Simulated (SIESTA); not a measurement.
# A series of single points on TeO2

System: TeO2 (P4₁2₁2, 12 atoms in the cell).
Method: Kohn-Sham DFT of a periodic cell, LDA, PseudoDojo 0.4 standard, converted to PSML, no spin polarisation (SIESTA 5.4.2).

The 7 runs differ only in the geometry, by an even scaling of the cell at fixed fractional positions. The structure derives from an entry of the Crystallography Open Database.

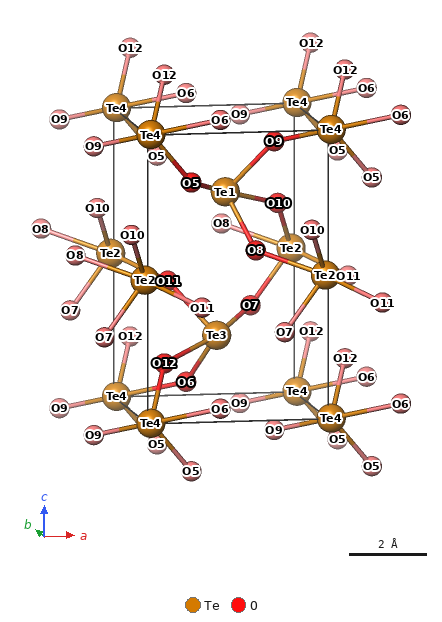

Figure 1. The structure of run 4 (ball-and-stick view of the cell of the calculation, seen slightly off an axis; neighbours outside the cell are drawn fainter; atoms are numbered from 1 in the order of the input).

### Input of run 4
```
SystemName                      TeO2
SystemLabel                     TeO2
NumberOfSpecies                 2
NumberOfAtoms                   12
%block ChemicalSpeciesLabel
  1  52 Te
  2   8 O
%endblock ChemicalSpeciesLabel

LatticeConstant                 1.0 Ang
%block LatticeVectors
     4.7960000000     0.0000000000     0.0000000000
     0.0000000000     4.7960000000     0.0000000000
     0.0000000000     0.0000000000     7.6260000000
%endblock LatticeVectors
AtomicCoordinatesFormat         Fractional
%block AtomicCoordinatesAndAtomicSpecies
     0.5200000000     0.4800000000     0.7500000000  1  Te
     0.9800000000     0.9800000000     0.5000000000  1  Te
     0.4800000000     0.5200000000     0.2500000000  1  Te
     0.0200000000     0.0200000000     0.0000000000  1  Te
     0.2680000000     0.1420000000     0.8180000000  2  O
     0.3580000000     0.7680000000     0.0680000000  2  O
     0.7320000000     0.8580000000     0.3180000000  2  O
     0.6420000000     0.2320000000     0.5680000000  2  O
     0.7680000000     0.3580000000     0.9320000000  2  O
     0.8580000000     0.7320000000     0.6820000000  2  O
     0.2320000000     0.6420000000     0.4320000000  2  O
     0.1420000000     0.2680000000     0.1820000000  2  O
%endblock AtomicCoordinatesAndAtomicSpecies

%block kgrid.MonkhorstPack
    4   0   0  0.0
    0   4   0  0.0
    0   0   3  0.0
%endblock kgrid.MonkhorstPack
XC.Functional                   LDA
XC.Authors                      PW92
PAO.BasisSize                   DZP
PAO.EnergyShift                 0.003 Ry
Mesh.Cutoff                     800 Ry
OccupationFunction              FD
ElectronicTemperature           0.05 eV
MaxSCFIterations                120
SCF.MustConverge                false
SCF.Mixer.Method                Pulay
SCF.Mixer.Weight                0.25
SCF.Mixer.History               8
SCF.DM.Tolerance                5.0e-05
SCF.H.Tolerance                 1.0e-03 eV
WriteForces                     true
Charge.Mulliken                 end
%block PAO.Basis
  Te 4
  n=5 0 2
    5.613 0.000
  n=5 1 2
    7.253 0.000
  n=4 2 2
    3.260 0.000
  n=5 2 1
    7.253
%endblock PAO.Basis
```

Command:
```bash
siesta TeO2.fdf > TeO2.out 2>&1
```

Run 6 differs from it as follows:
```diff
-     4.7960000000     0.0000000000     0.0000000000
-     0.0000000000     4.7960000000     0.0000000000
-     0.0000000000     0.0000000000     7.6260000000
+     4.8591125007     0.0000000000     0.0000000000
+     0.0000000000     4.8591125007     0.0000000000
+     0.0000000000     0.0000000000     7.7263536135
```

### Results, with one run withheld

```tsv
run	volume per atom (Å³)	free energy per atom, from the lowest run given (meV)	pressure (GPa)	gap on the mesh (eV)
1	13.740	55.43	15.15	2.86
2	14.033	31.63	11.03	2.77
3	14.325	14.93	7.35	2.68
4	14.618	4.60	4.04	2.60
5	14.910	0.00	1.06	2.51
6	15.202	?	?	?
7	15.495	5.72	−4.01	2.34
```

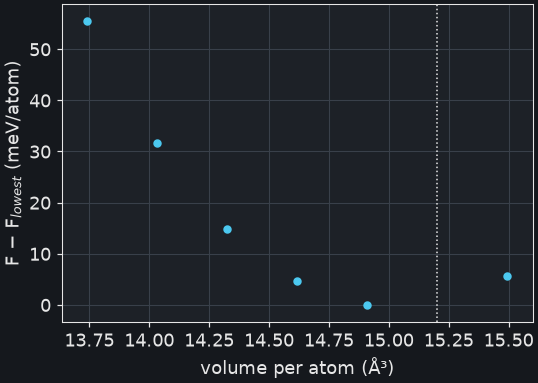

Figure 2. Free energy per atom of the runs given; the dotted line marks run 6.

Fit the runs given and predict run 6.

A cubic polynomial in V^(−2/3) (the Birch–Murnaghan form), fitted to the 6 runs given, misses them by at most 0.02 meV per atom. With x = V^(−2/3) − 0.16816 Å⁻², it reads F = 7.986 + 4284.8 x + 5.5146e+05 x² + 6.4518e+05 x³ (meV per atom). At run 6 it gives 0.53 meV per atom, and the run itself gives 0.55. The slope of the fit gives a pressure −dF/dV of −1.61 GPa there, and the run prints −1.61 GPa. The fit has its minimum at 15.023 Å³ per atom, where V d²F/dV² gives 139 GPa. Cell shape and fractional positions are held, so this is the stiffness under even scaling; the relaxed bulk modulus wasn't computed. The gap on the mesh goes, without turning, from 2.86 eV in run 1 to 2.34 eV in run 7; run 6 has 2.43 eV. These are gaps of this functional on this mesh, which can miss the band edges; they aren't the measured gap.

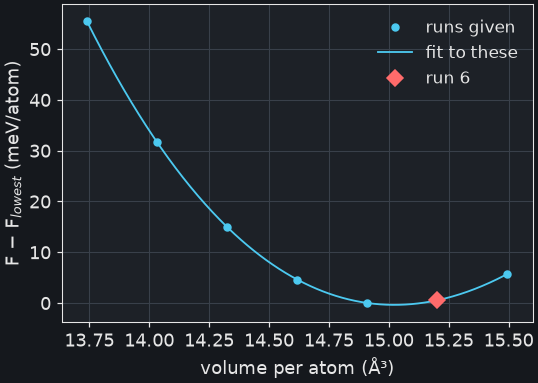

Figure 3. The fit and the withheld run.

### Some lines of the output (run 6)
```
[...]
outcell: Cell volume (Ang**3)        :    182.4267
stepf: Fermi-Dirac step function
siesta: Etot    =    -14944.742744
siesta: FreeEng =    -14944.742744
        iscf     Eharris(eV)        E_KS(eV)     FreeEng(eV)     dDmax    Ef(eV) dHmax(eV)
siesta: E_KS(eV) =           -14969.6803
siesta: E_KS - E_eggbox =    -14969.6803
siesta: Etot    =    -14969.680251
siesta: FreeEng =    -14969.680251
siesta:         Fermi =      -5.128976
siesta: Cell volume =        182.426737 Ang**3
    Orbital volume contribution        =           5.794619 eV
```

Notes: Points of doubt noted for this run: mulliken charges of long orbitals. With a small basis of atomic orbitals these values can differ much from converged plane-wave results.

Timing: 7 timed runs behind this (LDA single point; inputs of 12 atoms) took 1.8 to 2.3 min of wall time each (median 2.2 min), on one thread of Arm Neoverse V1. Launch command of the longest: `siesta < TeO2.fdf > TeO2.out 2>&1`. The hosts were shared, so the times are rough.
